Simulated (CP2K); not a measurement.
**A series of single points on AlN**

System: AlN (F-43m, 2 atoms in the cell).
Method: Kohn-Sham DFT of a periodic cell, r2SCAN, GTH-SCAN with UZH-TZVP basis, no spin polarisation (CP2K 2026.2).

The 6 runs differ only in the geometry, by an even scaling of the cell at fixed fractional positions. The structure derives from a Materials Project entry.

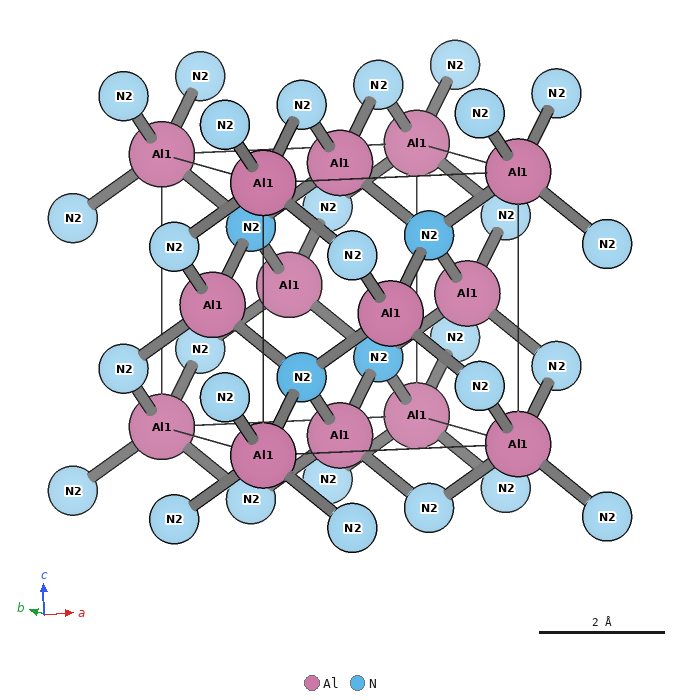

Figure 1. The structure of run 4 (ball-and-stick view of the cell 4 times as large as that of the calculation, set on its symmetry axes, seen slightly off an axis; neighbours outside the cell are drawn fainter; atoms are numbered from 1 in the order of the input).

**Input of run 4**
```
&GLOBAL
  PROJECT aln_eos
  RUN_TYPE ENERGY_FORCE
  PRINT_LEVEL LOW
&END GLOBAL
&FORCE_EVAL
  METHOD QS
  STRESS_TENSOR ANALYTICAL
  &DFT
    BASIS_SET_FILE_NAME BASIS_MOLOPT_UZH
    POTENTIAL_FILE_NAME POTENTIAL_UZH
    WFN_RESTART_FILE_NAME previous-RESTART.kp
    &MGRID
      CUTOFF 675
      REL_CUTOFF 60
      NGRIDS 4
    &END MGRID
    &QS
      METHOD GPW
      EPS_DEFAULT 1.0E-9
    &END QS
    &KPOINTS
      SCHEME MONKHORST-PACK 10 10 10
      GAMMA_CENTERED T
      SYMMETRY T
      SYMMETRY_BACKEND SPGLIB
    &END KPOINTS
    &SCF
      SCF_GUESS RESTART
      EPS_SCF 1.0E-6
      MAX_SCF 100
      ADDED_MOS 10
      CHOLESKY OFF
      EPS_EIGVAL 1.0E-7
      &DIAGONALIZATION ON
        ALGORITHM STANDARD
      &END DIAGONALIZATION
      &MIXING ON
        METHOD BROYDEN_MIXING
        ALPHA 0.4
        BETA 1.5
        NBUFFER 8
      &END MIXING
      &SMEAR ON
        METHOD FERMI_DIRAC
        ELECTRONIC_TEMPERATURE 116.05
      &END SMEAR
    &END SCF
    &XC
      &XC_FUNCTIONAL
        &MGGA_X_R2SCAN
        &END MGGA_X_R2SCAN
        &MGGA_C_R2SCAN
        &END MGGA_C_R2SCAN
      &END XC_FUNCTIONAL
    &END XC
    &PRINT
      &KPOINTS ON
      &END KPOINTS
      &MULLIKEN ON
      &END MULLIKEN
      &MO ON
        ENERGIES T
        OCCUPATION_NUMBERS T
        &EACH
          QS_SCF 0
        &END EACH
        ADD_LAST NUMERIC
      &END MO
    &END PRINT
  &END DFT
  &SUBSYS
    &CELL
      A 3.1090884335 0.0000000000 0.0000000000
      B 1.5545442168 2.6925495660 0.0000000000
      C 1.5545442168 0.8975165220 2.5385600758
      PERIODIC XYZ
    &END CELL
    &COORD
      SCALED
      Al  0.0000000000 0.0000000000 0.0000000000
      N   0.2500000000 0.2500000000 0.2500000000
    &END COORD
    &KIND Al
      BASIS_SET TZVP-MOLOPT-SCAN-GTH-q3
      POTENTIAL GTH-SCAN-q3
    &END KIND
    &KIND N
      BASIS_SET TZVP-MOLOPT-SCAN-GTH-q5
      POTENTIAL GTH-SCAN-q5
    &END KIND
    &PRINT
      &ATOMIC_COORDINATES ON
      &END ATOMIC_COORDINATES
      &CELL ON
      &END CELL
    &END PRINT
  &END SUBSYS
  &PRINT
    &FORCES ON
    &END FORCES
    &STRESS_TENSOR ON
    &END STRESS_TENSOR
  &END PRINT
&END FORCE_EVAL
```

Command:
```bash
OMP_NUM_THREADS=2 cp2k.psmp -i aln_eos.inp -o aln_eos.out
```

Run 3 differs from it as follows:
```diff
-      A 3.1090884335 0.0000000000 0.0000000000
-      B 1.5545442168 2.6925495660 0.0000000000
-      C 1.5545442168 0.8975165220 2.5385600758
+      A 3.0679036049 0.0000000000 0.0000000000
+      B 1.5339518025 2.6568824582 0.0000000000
+      C 1.5339518025 0.8856274861 2.5049328040
```

**Results, with one run withheld**

```tsv
run	volume per atom (Å³)	free energy per atom, from the lowest run given (meV)	pressure (GPa)	gap on the mesh (eV)
1	9.792	11.50	11.39	4.06
2	10.001	0.00	6.36	4.04
3	10.209	?	?	?
4	10.626	0.55	−6.07	3.99
5	10.834	10.69	−9.48	3.97
6	11.042	25.07	−12.57	3.95
```

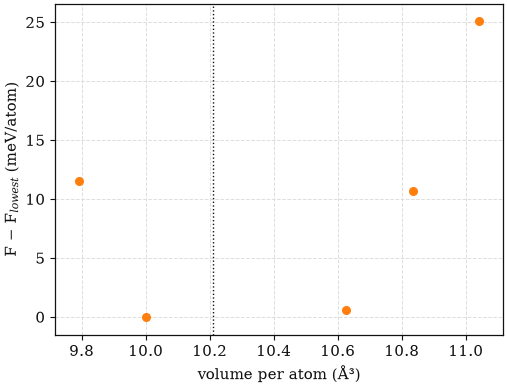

Figure 2. Free energy per atom of the runs given; the dotted line marks run 3.

Estimate the energy of run 3 from the others.

A cubic polynomial in V^(−2/3) (the Birch–Murnaghan form), fitted to the 5 runs given, misses them by under 0.01 meV per atom. With x = V^(−2/3) − 0.20934 Å⁻², it reads F = −4.5676 − 1275.9 x + 3.3466e+05 x² − 3.2189e+05 x³ (meV per atom). At run 3 it gives −5.27 meV per atom, and the run itself gives −5.27. The slope of the fit gives a pressure −dF/dV of 1.83 GPa there, and the run prints 1.80 GPa. The fit has its minimum at 10.299 Å³ per atom, where V d²F/dV² gives 205 GPa: the bulk modulus at this level, since symmetry fixes the shape and the positions. The gap on the mesh goes, without turning, from 4.06 eV in run 1 to 3.95 eV in run 6; run 3 has 4.02 eV. These are gaps of this functional on this mesh, which can miss the band edges; they aren't the measured gap.

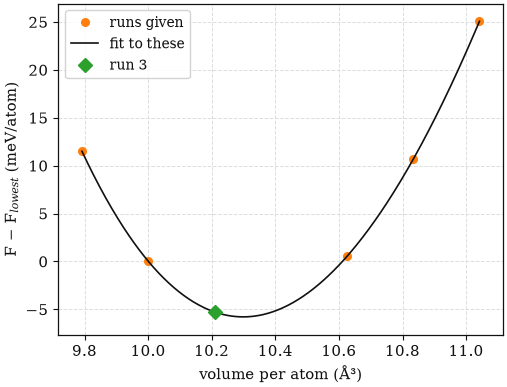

Figure 3. The fit and the withheld run.

**Some lines of the output (run 3)**
```
[...]
 MO| Band gap:            0.320406 a.u.          8.718690 eV
 MO| Band gap:            0.331309 a.u.          9.015374 eV
 MO| Band gap:            0.307700 a.u.          8.372938 eV
 MO| Band gap:            0.265212 a.u.          7.216774 eV
 MO| Band gap:            0.235176 a.u.          6.399457 eV
 MO| Band gap:            0.235850 a.u.          6.417815 eV
 MO| Band gap:            0.259113 a.u.          7.050812 eV
 MO| Band gap:            0.291509 a.u.          7.932355 eV
 MO| Band gap:            0.332221 a.u.          9.040192 eV
 MO| Band gap:            0.343657 a.u.          9.351393 eV
 MO| Band gap:            0.319604 a.u.          8.696880 eV
 MO| Band gap:            0.318492 a.u.          8.666618 eV
 MO| Band gap:            0.293348 a.u.          7.982415 eV
 MO| Band gap:            0.270966 a.u.          7.373366 eV
```

Time and hardware: 6 timed runs behind this (r2SCAN single point; inputs of 2 atoms) took 64 to 87 s of wall time each (median 65 s), on 2 threads of Arm Neoverse N1. The hosts were shared, so the times are rough.
